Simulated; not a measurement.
Consider MnS.

Input file:

```
crystal:
  lattice:
    - [3.9760012967, 0.0, 0.0]
    - [-1.9880006483, 3.4433181284, 0.0]
    - [0.0, 0.0, 6.432]
  atoms:
    - { symbol: Mn, position: [0.3333333333, 0.6666666667, 0.0], spin: 4.59 }
    - { symbol: Mn, position: [0.6666666667, 0.3333333333, 0.5], spin: 4.59 }
    - { symbol: S, position: [0.3333333333, 0.6666666667, 0.385], spin: 0.15 }
    - { symbol: S, position: [0.6666666667, 0.3333333333, 0.885], spin: 0.15 }
basis:
  ecutwfc: 420
kpoints:
  mp_grid: { grid: [12, 12, 8] }
hamiltonian:
  xc: pbe
scf:
  occupations: { method: gaussian, width: 0.1 }
output:
  forces: true
  stress: true
  eigenvalues: true
  populations: true
  write_density: true
  write_potential: true
  elf: true
  volumetric_format: npy
magnetization:
  spin_polarized: true
relax:
  adjacent_minimum: "off"
  f_tol: 0.01
  max_steps: 80
  cell: { stress_tol: 0.05 }
```

Command:

```sh
dft run input.yaml --threads 1 --pin off --max-ram 2560MiB --backend cpu --events-out ev --progress --plain --runs-dir out
```

Below, planes, directions and counts refer to the conventional cell (a = 4.01 Å, b = 4.01 Å, c = 6.46 Å, α = 90.00°, β = 90.00°, γ = 120.00°).

The fields are those of the run's last geometry, not of the input's.

Space group P6₃mc; started from the database_186 prototype, which need not be the ambient phase; the SCF solution may not be the lowest one; the program warned that another magnetic order may lie lower; spin-polarised.

Level of theory: DFT PBE, scalar-relativistic, plane waves, PAW.

> What will maps of the valence pseudo-density, electron localisation function and spin density show?

Mn–S (2.45 Å): ρ is about 0.43 e/Å³ halfway; the ELF peaks at about 0.90 in the valence shell of S, 0.9 Å from its nucleus, and is about 0.50 at the midpoint.
The largest spin moments sit on Mn: +4.2 μB (×2) in one cell of 4 atoms, with smaller moments on S (up to +0.13 μB): parallel main moments (a ferromagnetic arrangement) in this solution. The cell of the calculation (4 atoms) carries 10.0 μB of net spin moment.

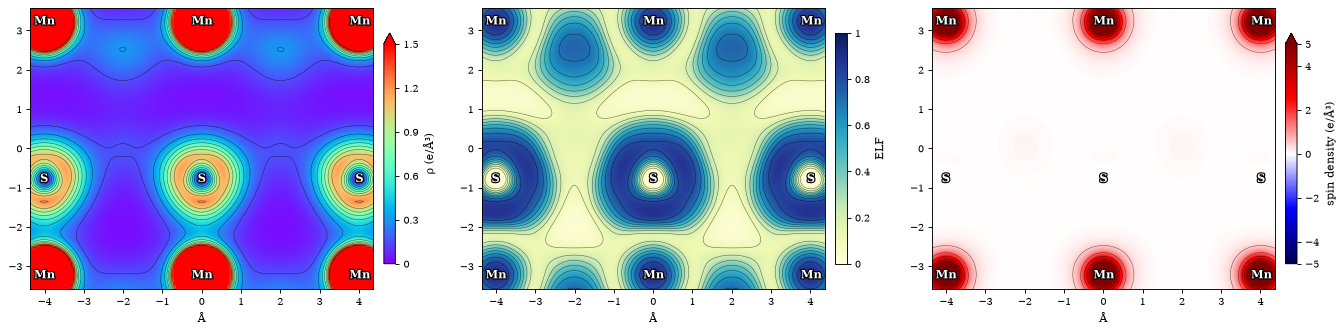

Computed valence pseudo-density, electron localisation function and spin density on the (010) plane of the conventional cell, in this order. 

The PBE cell relaxation behind this (4 atoms in its input) took 2.4 min of wall time on one thread of Intel Xeon 6975P-C (Granite Rapids), with a peak memory of 0.66 GiB. The host was shared, and the program was a development build.
